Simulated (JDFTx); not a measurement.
**P: 7 runs along one coordinate**

System: P (2 atoms in the cell).
Method: Kohn-Sham DFT of a periodic cell, PBEsol, PseudoDojo-SR-PBEsol-0.4.1-standard, no spin polarisation (JDFTx 1.7.0 (patched build)).

The 7 runs differ only in the geometry, by an even scaling of the cell at fixed fractional positions. The structure derives from a Materials Project entry.

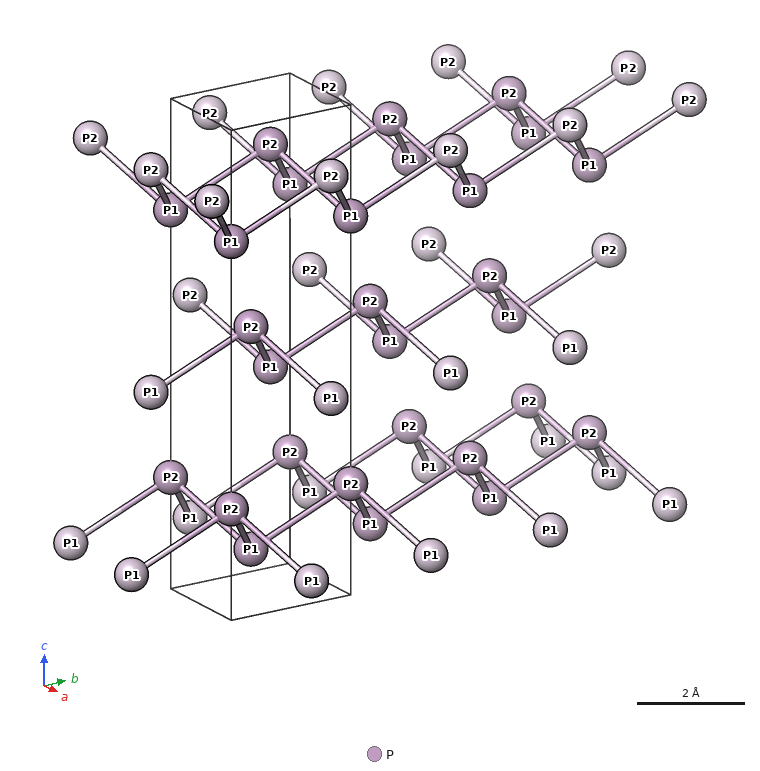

Figure 1. The structure of run 4 (ball-and-stick view of the cell 3 times as large as that of the calculation, set on its symmetry axes, repeated 1 × 3 × 1, seen slightly off an axis; neighbours outside the cell are drawn fainter; atoms are numbered from 1 in the order of the input). An atom can appear more than once, as a periodic image.

## Input of run 4
```
lattice \
    3.2611479528    -3.2611479528     0.0000000000 \
    1.8828246485     1.8828246485    -3.7656492968 \
    5.9142380806     5.9142380806     5.9142380806
coords-type Lattice
ion P      0.7729197500     0.7729197500     0.7729197500 1
ion P      0.2270802500     0.2270802500     0.2270802500 1

ion-species pseudo/P.upf
elec-cutoff 22 176
elec-ex-corr gga-PBEsol
kpoint-folding 9 9 9
elec-smearing Fermi 0.0018374661
elec-n-bands 10
electronic-SCF nIterations 100 energyDiffThreshold 1e-09
electronic-minimize nIterations 30 energyDiffThreshold 1e-7
forces-output-coords Cartesian

dump-name run.$VAR
dump End Ecomponents EigStats BandEigs Kpoints Forces Stress ElecDensity Dtot KEdensity
```

Command:
```bash
jdftx -c 1 -i P.in -o P.out
```

Run 5 differs from it as follows:
```diff
-    3.2611479528    -3.2611479528     0.0000000000 \
-    1.8828246485     1.8828246485    -3.7656492968 \
-    5.9142380806     5.9142380806     5.9142380806
+    3.2827455884    -3.2827455884     0.0000000000 \
+    1.8952940492     1.8952940492    -3.7905880984 \
+    5.9534063616     5.9534063616     5.9534063616
```

## Results, with one run withheld

```tsv
run	volume per atom (Å³)	free energy per atom, from the lowest run given (meV)	pressure (GPa)
1	15.175	8.61	4.36
2	15.498	2.13	2.08
3	15.821	0.00	0.05
4	16.144	1.76	−1.76
5	16.467	?	?
6	16.789	15.22	−4.89
7	17.112	26.53	−6.32
```

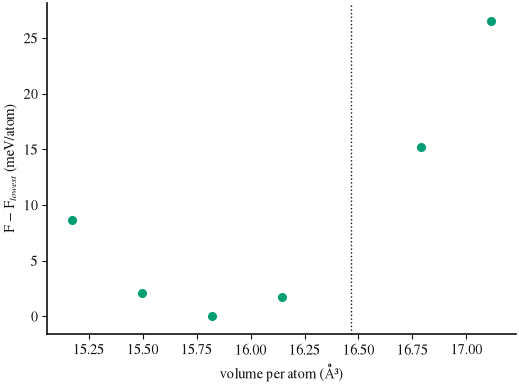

Figure 2. Free energy per atom of the runs given; the dotted line marks run 5.

What should run 5 give?

A cubic polynomial in V^(−2/3) (the Birch–Murnaghan form), fitted to the 6 runs given, misses them by at most 0.05 meV per atom. With x = V^(−2/3) − 0.15706 Å⁻², it reads F = 0.96351 − 1262.3 x + 4.1427e+05 x² − 1.6175e+05 x³ (meV per atom). At run 5 it gives 6.92 meV per atom, and the run itself gives 6.91. The slope of the fit gives a pressure −dF/dV of −3.40 GPa there, and the run prints −3.35 GPa. The fit has its minimum at 15.835 Å³ per atom, where V d²F/dV² gives 93.5 GPa. Cell shape and fractional positions are held, so this is the stiffness under even scaling; the relaxed bulk modulus wasn't computed.

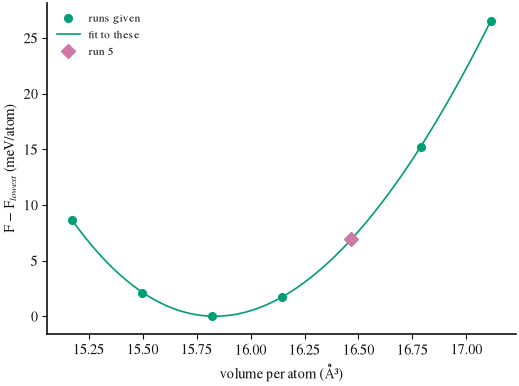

Figure 3. The fit and the withheld run.

## Some lines of the output (run 5)
```
[...]
unit cell volume = 222.244
     Etot =      -13.2273577935278936
        F =      -13.2274405635925625
	HOMO-LUMO gap: +0.004203
	Optical gap  : +0.015739 at state 4 ( [ +0.000000 +0.000000 +0.444444 ] spin 0 )
```

Time and hardware: 7 timed runs behind this (PBEsol equation of state; inputs of 2 atoms) took 40 to 72 s of wall time each (median 52 s), on one thread of Intel Xeon at 2.7 GHz. The hosts were shared with other jobs, which can slow a run.
